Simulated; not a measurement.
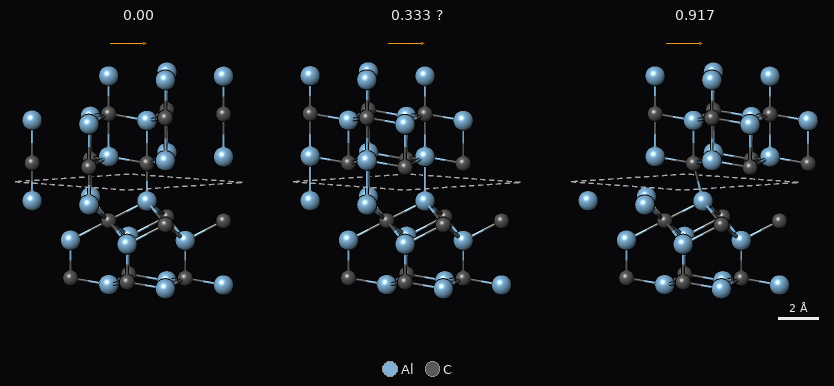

Crystalline Al$_{4}$C$_{3}$ (R-3m): the crystal above a cut along the (0 0 1) plane of the conventional cell (between a plane of Al below and one of C above, 1.93 Å apart) is slid rigidly by fractions of an in-plane lattice vector 5.81 Å long (a generalised stacking fault). One cut stands in each cell, which starts 16.7 Å high; nothing is relaxed, and the dashed outline marks the cut, the arrow on top the direction of slip. A ball-and-stick model of the layers on both sides of the cut, seen from the side, nearly along the cut plane.

Method: DFT PBE, scalar-relativistic, plane waves, PAW. Settings: plane-wave cutoff 420 eV; k-point mesh 9 × 9 × 2; occupations gaussian; smearing width 0.05 eV; no spin polarisation. Energies (free energies at the smearing named) are counted from the relaxed crystal.

| slip (fraction of the lattice vector) | γ (mJ/m²) |
| --- | --- |
| 0.0000 | 0 |
| 0.0833 | 401 |
| 0.1667 | 1523 |
| 0.2500 | 2704 |
| 0.3333 | ? |
| 0.4167 | 2824 |
| 0.5000 | 2384 |
| 0.5833 | 2536 |
| 0.6667 | 2848 |
| 0.7500 | 2361 |
| 0.8333 | 1294 |
| 0.9167 | 356 |

Q: One row is withheld. What is its energy?

A: A straight line between the two neighbours gives 2764 mJ/m². A cubic through the four nearest rows (0.1667, 0.2500, 0.4167, 0.5000) gives, with Lagrange weights, (−0.1669)(1523) + (0.6672)(2704) + (0.6664)(2824) + (−0.1667)(2384) = 3034 mJ/m². The calculation gives 3171 mJ/m², so the cubic is 137 mJ/m² too low and the straight line 407 mJ/m² too low, as the curve bends downwards here. The cubic misses by much of the step between rows, so the curve changes faster here than four points can follow.

The whole profile:

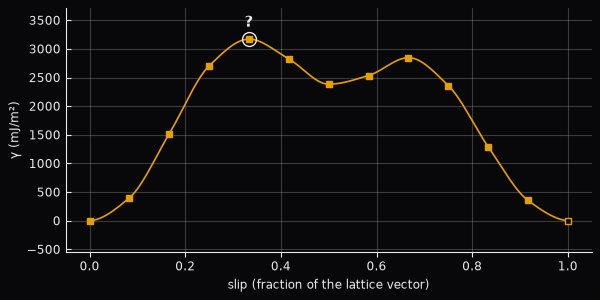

Cost: 12 of the runs behind this (PBE single point; inputs of 14 atoms) took 5.2 to 7.8 s of wall time each (median 5.6 s), on 2 threads of Intel Xeon Platinum 8581C (Emerald Rapids). Launch command: `dft run input.yaml --threads 2 --pin off --max-ram 5120MiB --backend cpu --events-out ev --progress --plain --runs-dir out`. The hosts were shared, and the program was a development build.
